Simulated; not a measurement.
Consider W.

The calculation's input:

```
crystal:
  lattice:
    - [-1.5851577801, 1.5851577801, 1.5851577801]
    - [1.5851577801, -1.5851577801, 1.5851577801]
    - [1.5851577801, 1.5851577801, -1.5851577801]
  atoms:
    - { symbol: W, position: [0.0, 0.0, 0.0] }
basis:
  ecutwfc: 420
kpoints:
  mp_grid: { grid: [18, 18, 18] }
hamiltonian:
  xc: pbe
scf:
  occupations: { method: gaussian, width: 0.1 }
output:
  forces: true
  stress: true
  eigenvalues: true
  write_density: true
  write_potential: true
  elf: true
  volumetric_format: npy
relax:
  adjacent_minimum: "off"
  f_tol: 0.005
  max_steps: 80
  cell: { stress_tol: 0.05 }
```

Launched as:

```sh
dft run input.yaml --threads 1 --pin off --max-ram 2560MiB --backend cpu --events-out ev --progress --plain --runs-dir out
```

Below, planes, directions and counts refer to the conventional cell (a = 3.18 Å, b = 3.18 Å, c = 3.18 Å, α = 90.00°, β = 90.00°, γ = 90.00°).

The fields are those of the relaxed geometry.

Space group Im-3m; a cell that goes back to a database of computed crystals (as listed there, or changed since), not necessarily the ambient phase.

Theory: DFT PBE, scalar-relativistic, plane waves, PAW.

**Predict the valence pseudo-density and electron localisation function between the atoms.**

W–W (2.76 Å): ρ at the midpoint is about 0.41 e/Å³; the ELF is about 0.40 at the midpoint.

**Does the calculation give a band gap?**

It is gapless in this calculation (a metal or semimetal).

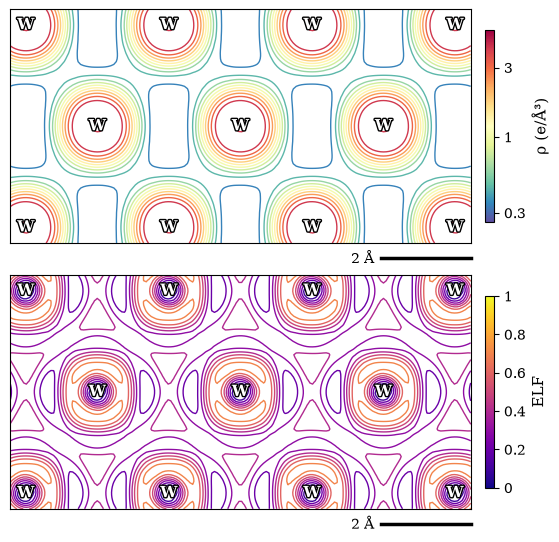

Computed valence pseudo-density and electron localisation function on the (101̄) plane of the conventional cell, in this order. 

The density is the valence pseudo-density of a PAW calculation; it isn't the true density close to the nuclei.

A run of the PBE cell relaxation behind this took 7 s of wall time on one thread of Intel Xeon 6975P-C (Granite Rapids), with a peak memory of 0.39 GiB. The host was shared, and the program was a development build.
